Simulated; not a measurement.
System: CsCdCl₃, space group Pm-3m (No. 221).

Starting cell:
```yaml
crystal:
  lattice:
    - [5.11217, 0.00000, 0.00000]
    - [0.00000, 5.11217, 0.00000]
    - [0.00000, 0.00000, 5.11217]
  atoms:
    - { symbol: Cs, position: [0.00000, 0.00000, 0.00000] }
    - { symbol: Cd, position: [0.50000, 0.50000, 0.50000] }
    - { symbol: Cl, position: [0.00000, 0.50000, 0.50000] }
    - { symbol: Cl, position: [0.50000, 0.00000, 0.50000] }
    - { symbol: Cl, position: [0.50000, 0.50000, 0.00000] }
```

Input of one of the runs behind the figure:
```
crystal:
  lattice:
    - [5.1121726469, 0.0, 0.0]
    - [0.0, 5.1121726469, 0.0]
    - [0.0, 0.0, 5.1121726469]
  atoms:
    - { symbol: Cs, position: [0.0, 0.0, 0.0] }
    - { symbol: Cd, position: [0.5, 0.5, 0.5] }
    - { symbol: Cl, position: [0.0, 0.5, 0.5] }
    - { symbol: Cl, position: [0.5, 0.0, 0.5] }
    - { symbol: Cl, position: [0.5, 0.5, 0.0] }
basis:
  ecutwfc: 420
kpoints:
  mp_grid: { grid: [6, 6, 6] }
hamiltonian:
  xc: lda
scf:
  occupations: { method: gaussian, width: 0.02 }
output:
  forces: true
  stress: true
  eigenvalues: true
```

Run as:
```bash
dft run input.yaml --threads 1 --pin off --max-ram 2560MiB --backend cpu --events-out ev --progress --plain --runs-dir out
```

Computed with an electronic-structure code: energy, stress and cell of a relaxed crystal along a series of strains, atoms and what the cell freedom names relaxed within the symmetry; stress is positive in compression; plane waves with PAW datasets, Γ-centred k mesh; energies extrapolated to zero smearing. Level: LDA, no spin polarisation.

wave cutoff 420 eV; k mesh 6×6×6; occupations Gaussian; smearing width 0.02 eV; strain kind stretch along c with a and b held; cell freedom cell held, only c stretched.

What does the calculation give for the energy change and stress zz against strain? The strain takes the values −6, −4, −2, 0, 2, 4, 6 %.

The energy rises on both sides of the starting structure, which is therefore the lowest of these points. The energy change is 29.35 meV/atom at strain −6 % and 18.62 meV/atom at 6 %; the lowest computed point is at strain 0 % (0.00 meV/atom). The stress zz falls from 6.50 GPa at strain −6 % to −3.36 GPa at 6 %, and changes sign near 0 %.

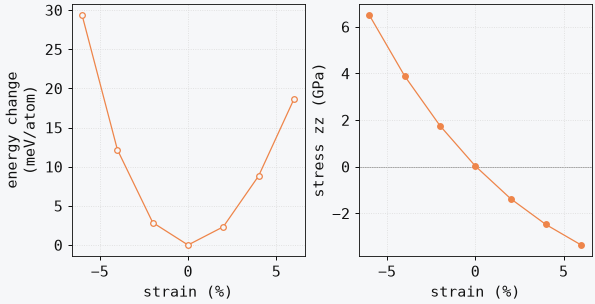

Run times: 7 timed runs behind this (LDA single point; inputs of 5 atoms) took 4.8 to 9.7 s of wall time each (median 7.4 s), on one thread of Arm Neoverse V1 or Arm Neoverse V2. The hosts were shared with other jobs. The program was a development build.
